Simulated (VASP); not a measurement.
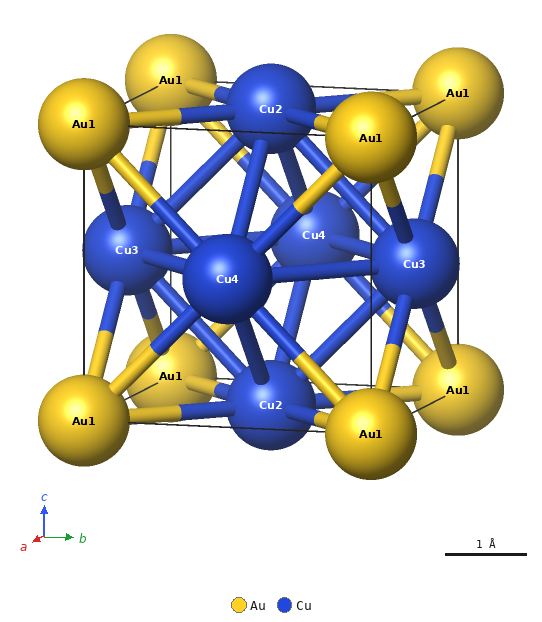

*The structure (ball-and-stick view of the cell of the calculation, seen slightly off an axis; atoms are numbered from 1 in the order of the input).*

Electronic-structure run of Cu₃Au

The run: band-structure run of Cu₃Au (4 atoms in the cell). Method and program: Kohn-Sham DFT of a periodic cell, BLYP, VASP PAW PBE potentials, recommended, no spin polarisation (VASP 6.6.1).

The structure derives from an entry of the Crystallography Open Database.

INCAR
```
PREC = Accurate ; ENCUT = 520
EDIFF = 1E-7 ; ISMEAR = -1
SIGMA = 0.05 ; LREAL = F
LASPH = T ; NELM = 100
ALGO = Normal ; ISIF = 2
LWAVE = F ; LCHARG = F
LMAXMIX = 4 ; GGA = B5
ALDAX = 1.0 ; AGGAX = 1.0
AGGAC = 1.0 ; ALDAC = 0.0
```

KPOINTS
```
Automatic mesh
0
Gamma
  7 7 7
```

KPOINTS_OPT
```
path GXMGRX,MR
15
line-mode
reciprocal
 0.0000000000  0.0000000000  0.0000000000  G
 0.0000000000  0.5000000000  0.0000000000  X

 0.0000000000  0.5000000000  0.0000000000  X
 0.5000000000  0.5000000000  0.0000000000  M

 0.5000000000  0.5000000000  0.0000000000  M
 0.0000000000  0.0000000000  0.0000000000  G

 0.0000000000  0.0000000000  0.0000000000  G
 0.5000000000  0.5000000000  0.5000000000  R

 0.5000000000  0.5000000000  0.5000000000  R
 0.0000000000  0.5000000000  0.0000000000  X

 0.5000000000  0.5000000000  0.0000000000  M
 0.5000000000  0.5000000000  0.5000000000  R
```

POSCAR
```
Cu3Au
1.0
    3.7400000000      0.0000000000      0.0000000000
    0.0000000000      3.7400000000      0.0000000000
    0.0000000000      0.0000000000      3.7400000000
Au Cu
1 3
Direct
    0.0000000000      0.0000000000      0.0000000000
    0.5000000000      0.5000000000      0.0000000000
    0.5000000000      0.0000000000      0.5000000000
    0.0000000000      0.5000000000      0.5000000000
```

Run on 1 thread of Intel Xeon @ 2.90GHz (Ice Lake), 128 GiB of memory available, shared host.

Command:
```bash
cat potpaw_PBE.64/Au/POTCAR potpaw_PBE.64/Cu/POTCAR > POTCAR
mpirun -np 1 vasp_std > vasp.out
```

OSZICAR
```
N       E                     dE             d eps       ncg     rms          rms(c)
DAV:   1     0.366298937550E+03    0.36630E+03   -0.20857E+04  1064   0.275E+03
DAV:   2     0.215358123398E+02   -0.34476E+03   -0.33555E+03  1042   0.454E+02
DAV:   3    -0.127546920608E+02   -0.34291E+02   -0.33138E+02  1222   0.185E+02
DAV:   4    -0.137798832583E+02   -0.10252E+01   -0.10176E+01  1370   0.357E+01
DAV:   5    -0.137947920453E+02   -0.14909E-01   -0.14906E-01  1536   0.340E+00    0.148E+01
DAV:   6    -0.121514049699E+02    0.16434E+01   -0.22299E+01  1170   0.106E+02    0.637E+00
DAV:   7    -0.113726617239E+02    0.77874E+00   -0.54919E+00  1268   0.761E+01    0.459E+00
DAV:   8    -0.113410902071E+02    0.31572E-01   -0.33716E-01  1534   0.923E+00    0.289E+00
DAV:   9    -0.113377952691E+02    0.32949E-02   -0.20621E-01  1606   0.111E+01    0.161E+00
DAV:  10    -0.113181401568E+02    0.19655E-01   -0.97326E-02  1672   0.833E+00    0.164E-01
[... 42 further cycles ...]
DAV:   9     0.481849232841E+04   -0.42849E-07      666
       N       E                     dE             ncg
DAV:   1     0.205816184846E+05   -0.11573E+05      552
DAV:   2     0.174043868605E+05   -0.31772E+04      520
DAV:   3     0.171111218651E+05   -0.29326E+03      696
DAV:   4     0.170969958903E+05   -0.14126E+02      674
DAV:   5     0.170965889237E+05   -0.40697E+00      706
DAV:   6     0.170965809310E+05   -0.79928E-02      732
DAV:   7     0.170965808381E+05   -0.92813E-04      712
DAV:   8     0.170965808365E+05   -0.16829E-05      614
DAV:   9     0.170965808364E+05   -0.29675E-07      320
```

Parts of OUTCAR
```
PREC = Accurate
   ENCUT = 520
   EDIFF = 1E-7
   ISMEAR = -1
   LREAL = F
   LASPH = T
   NELM = 100
   ISIF = 2
   GGA = B5

 ion  position               nearest neighbor table
   1  0.000  0.000  0.000-   2 2.64   3 2.64   4 2.64   3 2.64   4 2.64   2 2.64   4 2.64   4 2.64
                             2 2.64   3 2.64   3 2.64   2 2.64
   2  0.500  0.500  0.000-   1 2.64   3 2.64   4 2.64   3 2.64   4 2.64   1 2.64   3 2.64   3 2.64
                             1 2.64   4 2.64   4 2.64   1 2.64
   3  0.500  0.000  0.500-   1 2.64   2 2.64   4 2.64   1 2.64   2 2.64   2 2.64   4 2.64   2 2.64
                             1 2.64   4 2.64   1 2.64   4 2.64
   4  0.000  0.500  0.500-   1 2.64   2 2.64   3 2.64   1 2.64   2 2.64   1 2.64   3 2.64   1 2.64
                             2 2.64   3 2.64   2 2.64   3 2.64

  LATTYP: Found a simple cubic cell.
 ALAT       =     3.7400000000

  Lattice vectors:

 A1 = (   3.7400000000,   0.0000000000,   0.0000000000)
 A2 = (   0.0000000000,   3.7400000000,   0.0000000000)
 A3 = (   0.0000000000,   0.0000000000,   3.7400000000)

Analysis of symmetry for initial positions (statically):
=====================================================================
 Subroutine PRICEL returns:
 Original cell was already a primitive cell.

 Routine SETGRP: Setting up the symmetry group for a
 simple cubic supercell.

 Subroutine GETGRP returns: Found 48 space group operations
 (whereof 48 operations were pure point group operations)
 out of a pool of 48 trial point group operations.

The static configuration has the point symmetry O_h .

Analysis of symmetry for dynamics (positions and initial velocities):
=====================================================================
 Subroutine PRICEL returns:
 Original cell was already a primitive cell.

 Routine SETGRP: Setting up the symmetry group for a
 simple cubic supercell.

 Subroutine GETGRP returns: Found 48 space group operations
 (whereof 48 operations were pure point group operations)
 out of a pool of 48 trial point group operations.

The dynamic configuration has the point symmetry O_h .

 Subroutine INISYM returns: Found 48 space group operations
 (whereof 48 operations are pure point group operations),
 and found     1 'primitive' translations

----------------------------------------------------------------------------------------

                                     Primitive cell

  volume of cell :      52.3136

  direct lattice vectors                    reciprocal lattice vectors
     3.740000000  0.000000000  0.000000000     0.267379679  0.000000000  0.000000000
     0.000000000  3.740000000  0.000000000     0.000000000  0.267379679  0.000000000
     0.000000000  0.000000000  3.740000000     0.000000000  0.000000000  0.267379679

  length of vectors
     3.740000000  3.740000000  3.740000000     0.267379679  0.267379679  0.267379679

  position of ions in fractional coordinates (direct lattice)
     0.000000000  0.000000000  0.000000000
     0.500000000  0.500000000  0.000000000
     0.500000000  0.000000000  0.500000000
     0.000000000  0.500000000  0.500000000

  ion indices of the primitive-cell ions
   primitive index   ion index
                 1           1
                 2           2
                 3           3
                 4           4

----------------------------------------------------------------------------------------

 KPOINTS: Automatic mesh

Automatic generation of k-mesh.
 Grid dimensions read from file:
 generate k-points for:    7    7    7

 Generating k-lattice:

  Cartesian coordinates                     Fractional coordinates (reciprocal lattice)
     0.038197097  0.000000000  0.000000000     0.142857143  0.000000000  0.000000000
     0.000000000  0.038197097  0.000000000     0.000000000  0.142857143  0.000000000
     0.000000000  0.000000000  0.038197097     0.000000000  0.000000000  0.142857143

  Length of vectors
     0.038197097  0.038197097  0.038197097

  Shift w.r.t. Gamma in fractional coordinates (k-lattice)
     0.000000000  0.000000000  0.000000000

 Subroutine IBZKPT returns following result:
 ===========================================

 Found     20 irreducible k-points:

 Following reciprocal coordinates:
            Coordinates               Weight
  0.000000  0.000000  0.000000      1.000000
  0.142857  0.000000  0.000000      6.000000
  0.285714  0.000000  0.000000      6.000000
  0.428571  0.000000  0.000000      6.000000
  0.142857  0.142857  0.000000     12.000000
  0.285714  0.142857  0.000000     24.000000
  0.428571  0.142857  0.000000     24.000000
  0.285714  0.285714  0.000000     12.000000
  0.428571  0.285714  0.000000     24.000000
  0.428571  0.428571  0.000000     12.000000
  0.142857  0.142857  0.142857      8.000000
  0.285714  0.142857  0.142857     24.000000
  0.428571  0.142857  0.142857     24.000000
  0.285714  0.285714  0.142857     24.000000
  0.428571  0.285714  0.142857     48.000000
  0.428571  0.428571  0.142857     24.000000
  0.285714  0.285714  0.285714      8.000000
  0.428571  0.285714  0.285714     24.000000
  0.428571  0.428571  0.285714     24.000000
  0.428571  0.428571  0.428571      8.000000
   k-points           NKPTS =     20   k-points in BZ     NKDIM =     20   number of bands    NBANDS=     26
   number of dos      NEDOS =    301   number of ions     NIONS =      4
   total plane-waves  NPLWV =  21952
   dimension x,y,z NGX =    28 NGY =   28 NGZ =   28
   dimension x,y,z NGXF=    56 NGYF=   56 NGZF=   56
   ions per type =               1   3
   NGX,Y,Z   is equivalent  to a cutoff of  12.45, 12.45, 12.45 a.u.
   NGXF,Y,Z  is equivalent  to a cutoff of  24.89, 24.89, 24.89 a.u.
 SYSTEM =  unknown system
   PREC   = accura    normal or accurate (medium, high low for compatibility)
   ISTART =      0    job   : 0-new  1-cont  2-samecut
   ICHARG =      2    charge: 1-file 2-atom 10-const
   ISPIN  =      1    spin polarized calculation?
   LNONCOLLINEAR =      F non collinear calculations
   LSORBIT =      F    spin-orbit coupling
   LASPH  =      T    aspherical Exc in radial PAW
   ENCUT  =  520.0 eV  38.22 Ry    6.18 a.u.   6.95  6.95  6.95*2*pi/ulx,y,z
   NELM   =    100;   NELMIN=  2; NELMDL= -5     # of ELM steps
   EDIFF  = 0.1E-06   stopping-criterion for ELM
   LREAL  =      F    real-space projection
   EDIFFG = 0.1E-05   stopping-criterion for IOM
   NSW    =      0    number of steps for IOM
   IBRION =     -1    ionic relax: 0-MD 1-quasi-New 2-CG
   NFREE  =      0    steps in history (QN), initial steepest desc. (CG)
   ISIF   =      2    stress and relaxation
   ISYM   =      2    0-nonsym 1-usesym 2-fastsym
   POTIM  = 0.5000    time-step for ionic-motion
   TEBEG  =    0.0;   TEEND  =   0.0 temperature during run
   PSTRESS=    0.0 pullay stress
   NELECT =      44.0000    total number of electrons
   NUPDOWN=      -1.0000    fix difference up-down
   EMIN   =  10.00;   EMAX   =-10.00  energy-range for DOS
   EFERMI =   0.00;   METHOD = LEGACY
   ISMEAR =    -1;   SIGMA  =   0.05  broadening in eV -4-tet -1-fermi 0-gaus
   EFERMI_NEDOS =   21; number of points for ismear=-14 and -15
   IALGO  =     38    algorithm
   IMIX   =      4    mixing-type and parameters
     AMIX     =   0.40;   BMIX     =  1.00
     AMIX_MAG =   1.60;   BMIX_MAG =  1.00
  volume/ion in A,a.u.               =      13.08        88.26
  Fermi-wavevector in a.u.,A,eV,Ry     =   1.545328  2.920247 32.491255  2.388040
  Thomas-Fermi vector in A             =   2.650723
   LORBIT       =      0    0 simple, 1 ext, 2 COOP (PROOUT), +10 PAW based schemes
   GGA     = B5    functional components
   LHFCALC =     F    Hartree Fock is set to
   AEXX    =    0.0000 exact exchange contribution
   IVDW    =     0    specifies the selected vdW correction
   LEPSILON=     F    determine dielectric tensor
   LRPA    =     F    only Hartree local field effects (RPA)
 non-spin polarized calculation
  energy-cutoff  :      520.00
  volume of cell :       52.31
 maximum number of plane-waves:      1422
 NGX is ok and might be reduce to    28
   NGX = 13   NGY = 13   NGZ = 13

 number of electron      44.0000060 magnetization

 Free energy of the ion-electron system (eV)
  ---------------------------------------------------
  ext. energy  EPLUGINS =         0.00000000
  ---------------------------------------------------
  free energy    TOTEN  =       -11.31868828 eV

  energy without entropy =      -11.30634953  energy(sigma->0) =      -11.31251890

 E-fermi :   8.8253     XC(G=0): -12.1389     alpha+bet :-13.6309

 val. band max:        8.8015511667   @ k =   0.2857   0.2857   0.0000
 cond. band min:       8.9788207854   @ k =   0.1429   0.0000   0.0000
 fundamental gap:      0.1772696187
 Fermi energy:         8.8252809194

 k-point     1 :       0.0000    0.0000    0.0000
  band No.  band energies     occupation
      1      -0.7231      2.00000
      2       2.4359      2.00000
      3       2.4359      2.00000
      4       3.2249      2.00000
      5       3.2249      2.00000
      6       3.2249      2.00000
      7       4.2430      2.00000
      8       5.6475      2.00000
      9       5.6475      2.00000
     10       5.6475      2.00000
     11       6.5062      2.00000
     12       6.5062      2.00000
     13       7.0898      2.00000
     14       7.1465      2.00000
     15       7.1465      2.00000
     16       7.2435      2.00000
     17       7.2435      2.00000
     18       7.2435      2.00000
     19       7.4201      2.00000
     20       7.4201      2.00000
     21       7.4201      2.00000
     22      10.2605      0.00000
     23      10.2605      0.00000
     24      10.2605      0.00000
     25      14.9400      0.00000
     26      16.4310      0.00000

 k-point     2 :       0.1429    0.0000    0.0000
  band No.  band energies     occupation
      1      -0.4768      2.00000
      2       2.5273      2.00000
      3       2.5538      2.00000
      4       3.2741      2.00000
      5       3.2875      2.00000
      6       3.2875      2.00000
      7       4.3053      2.00000
      8       5.5835      2.00000
      9       5.6963      2.00000
     10       5.6963      2.00000
     11       6.4244      2.00000
     12       6.5356      2.00000
     13       6.8974      2.00000
     14       6.8974      2.00000
     15       7.0156      2.00000
     16       7.0415      2.00000
     17       7.0961      2.00000
     18       7.2040      2.00000
     19       7.2040      2.00000
     20       7.2437      2.00000
     21       7.4196      2.00000
     22       8.9788      0.08866
     23      10.9466      0.00000
     24      10.9466      0.00000
     25      15.3924      0.00000
     26      16.3251      0.00000

 k-point     3 :       0.2857    0.0000    0.0000
  band No.  band energies     occupation
      1       0.2229      2.00000
      2       2.7513      2.00000
      3       2.7904      2.00000
      4       3.3953      2.00000
      5       3.4565      2.00000
      6       3.4565      2.00000
      7       4.4643      2.00000
      8       5.4289      2.00000
      9       5.7889      2.00000
     10       5.7889      2.00000
     11       6.1516      2.00000
     12       6.2195      2.00000
     13       6.2195      2.00000
     14       6.6169      2.00000
     15       6.7550      2.00000
     16       6.7901      2.00000
     17       6.9074      2.00000
     18       6.9074      2.00000
     19       7.0044      2.00000
     20       7.0481      2.00000
     21       7.2440      2.00000
     22       7.4185      2.00000
     23      12.4031      0.00000
     24      12.4031      0.00000
     25      15.7665      0.00000
     26      16.0697      0.00000

 k-point     4 :       0.4286    0.0000    0.0000
  band No.  band energies     occupation
      1       1.1605      2.00000
      2       2.7046      2.00000
      3       2.9554      2.00000
      4       3.5074      2.00000
      5       3.6411      2.00000
      6       3.6411      2.00000
      7       4.7274      2.00000
      8       5.2901      2.00000
      9       5.3255      2.00000
     10       5.5270      2.00000
     11       5.5270      2.00000
     12       6.2036      2.00000
     13       6.2036      2.00000
     14       6.2224      2.00000
     15       6.5235      2.00000
     16       6.5616      2.00000
     17       6.5616      2.00000
     18       6.5699      2.00000
     19       6.7399      2.00000
     20       6.8844      2.00000
     21       7.2443      2.00000
     22       7.4178      2.00000
     23      14.1366      0.00000
     24      14.1366      0.00000
     25      15.8531      0.00000
     26      16.2344      0.00000

 k-point     5 :       0.1429    0.1429    0.0000
  band No.  band energies     occupation
      1      -0.2346      2.00000
      2       2.6201      2.00000
      3       2.6677      2.00000
      4       3.3052      2.00000
      5       3.3394      2.00000
      6       3.3597      2.00000
      7       4.3650      2.00000
      8       5.5289      2.00000
      9       5.7230      2.00000
     10       5.7419      2.00000
     11       6.4034      2.00000
     12       6.5022      2.00000
     13       6.6413      2.00000
     14       6.6579      2.00000
     15       6.7512      2.00000
     16       6.9456      2.00000
     17       7.0364      2.00000
     18       7.0456      2.00000
     19       7.1654      2.00000
     20       7.2100      2.00000
     21       7.2806      2.00000
     22       9.6409      0.00000
     23       9.6702      0.00000
     24      11.5219      0.00000
     25      15.8408      0.00000
     26      17.3156      0.00000

 [... the levels of 14 k-points are left out ...]

 k-point    20 :       0.4286    0.4286    0.4286
  band No.  band energies     occupation
      1       2.3916      2.00000
      2       2.4591      2.00000
      3       2.4591      2.00000
      4       3.5049      2.00000
      5       4.3181      2.00000
      6       4.3181      2.00000
      7       5.4985      2.00000
      8       5.6239      2.00000
      9       5.6239      2.00000
     10       5.8396      2.00000
     11       5.8396      2.00000
     12       5.9112      2.00000
     13       6.5936      2.00000
     14       6.6452      2.00000
     15       6.6452      2.00000
     16       7.0809      2.00000
     17       7.0809      2.00000
     18       7.1166      2.00000
     19       7.1225      2.00000
     20       7.1778      2.00000
     21       7.1778      2.00000
     22       8.5565      1.99079
     23       8.5565      1.99079
     24       8.5926      1.98111
     25      11.8235      0.00000
     26      13.1985      0.00000

------------------------ aborting loop because EDIFF is reached ----------------------------------------

  FORCE on cell =-STRESS in cart. coord.  units (eV):
  Direction    XX          YY          ZZ          XY          YZ          ZX
  --------------------------------------------------------------------------------------
  -------------------------------------------------------------------------------------
  Total        4.8723664      4.8723664      4.8723664      0.0000000     -0.0000000     -0.0000000
  in kB      149.2229815    149.2229815    149.2229815      0.0000000     -0.0000000     -0.0000000
  external PRESSURE =     149.2229815 kB  Pullay stress =       0.0000000 kB

 VOLUME and BASIS-vectors are now :
 -----------------------------------------------------------------------------
  energy-cutoff  :      520.00
  volume of cell :       52.31
      direct lattice vectors                 reciprocal lattice vectors
     3.740000000  0.000000000  0.000000000     0.267379679  0.000000000  0.000000000
     0.000000000  3.740000000  0.000000000     0.000000000  0.267379679  0.000000000
     0.000000000  0.000000000  3.740000000     0.000000000  0.000000000  0.267379679

 POSITION                                       TOTAL-FORCE (eV/Angst)
 -----------------------------------------------------------------------------------
      0.00000      0.00000      0.00000         0.000000      0.000000      0.000000
      1.87000      1.87000      0.00000         0.000000      0.000000      0.000000
      1.87000      0.00000      1.87000         0.000000      0.000000      0.000000
      0.00000      1.87000      1.87000         0.000000      0.000000      0.000000
 -----------------------------------------------------------------------------------
    total drift:                                0.000000      0.000000      0.000000

  FREE ENERGIE OF THE ION-ELECTRON SYSTEM (eV)
  ---------------------------------------------------
  free  energy   TOTEN  =       -11.3186882758 eV

  energy  without entropy=      -11.3063495288  energy(sigma->0) =      -11.31251890
```

CONTCAR
```
Cu3Au
   1.00000000000000
     3.7400000000000002    0.0000000000000000    0.0000000000000000
     0.0000000000000000    3.7400000000000002    0.0000000000000000
     0.0000000000000000    0.0000000000000000    3.7400000000000002
  Au              Cu
     1     3
Direct
     0.0000000000000000    0.0000000000000000    0.0000000000000000
     0.5000000000000000    0.5000000000000000    0.0000000000000000
     0.5000000000000000    0.0000000000000000    0.5000000000000000
     0.0000000000000000    0.5000000000000000    0.5000000000000000

  0.00000000E+00  0.00000000E+00  0.00000000E+00
  0.00000000E+00  0.00000000E+00  0.00000000E+00
  0.00000000E+00  0.00000000E+00  0.00000000E+00
  0.00000000E+00  0.00000000E+00  0.00000000E+00
```

Key numbers

- outcome: converged
- space group (tolerance 0.01 Å): Pm-3m (221)
- electrons treated: 44
- free energy: −11.3187 eV
- Fermi energy of the self-consistent step: 8.825 eV
- gap on the k-point mesh: none (metallic)
- gap on the band path: 0.00 eV
- pressure: 14.92 GPa
- largest force (length of the vector): under 0.001 eV/Å
- wall time: 1.8 min
- peak memory: 0.18 GiB

Remarks

Spin–orbit coupling is left out, which matters for Au. The cell is under a pressure of 14.9 GPa at this level, so it is not at its volume of zero pressure.
